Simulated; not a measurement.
Read the following structure.

```
CELL_PARAMETERS angstrom
7.18573 0.00000 0.00000
-3.59287 6.22303 0.00000
0.00000 0.00000 6.81099
ATOMIC_POSITIONS crystal
In 0.66536 0.00000 0.50582
In 0.33464 0.33464 0.50582
In 0.00000 0.66536 0.50582
In 0.34962 0.00000 0.99417
In 0.00000 0.34962 0.99417
In 0.65038 0.65038 0.99417
P 0.67739 0.00000 0.87559
P 0.32261 0.32261 0.87559
P 0.00000 0.67739 0.87559
P 0.33348 0.00000 0.37406
P 0.00000 0.33348 0.37406
P 0.66652 0.66652 0.37406
Ag 0.00000 0.00000 0.21235
```

Characterise the structure given above.

The material is In6AgP6. Space group P31m (No. 157), lattice primitive hexagonal. It has 13 atoms to the cell (6 In, 1 Ag, 6 P).

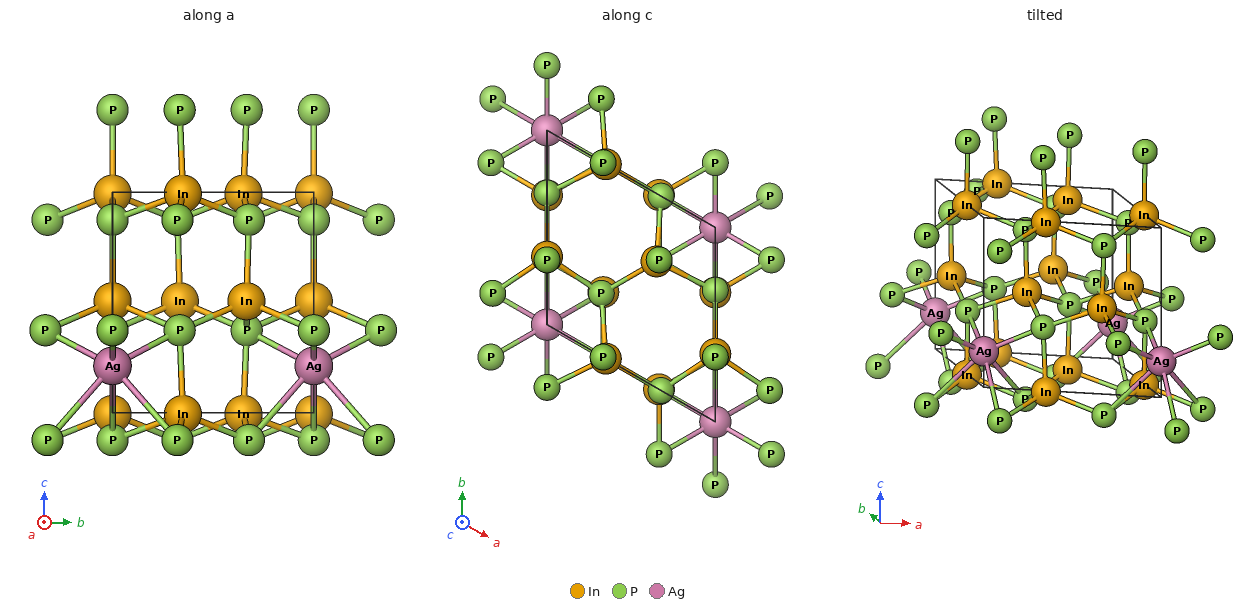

We look at a ball-and-stick model of the crystal along the a axis, along the c axis and slightly off an axis. One conventional unit cell is framed, with atoms on its boundary repeated. Some atoms of the next cells are drawn as well. Colours: indium orange, silver pink, phosphorus green.

It goes back to a structure listed in the Materials Project, repeated into a supercell with a point defect put in. Later steps of the study changed the cell or its atoms. An electronic-structure calculation with the program was run on it.

Timing: the PBEsol path search behind this (13 atoms in its input) took 3.1 min (wall time) on 4 threads of Intel Xeon at 2.5 GHz (Skylake/Cascade Lake), with a peak memory of 1.7 GiB. The command was `dft run input.yaml --threads 4 --pin off --max-ram 10240MiB --backend cpu --events-out ev --progress --plain --runs-dir out`. The host was shared with other jobs. The program was a development build.
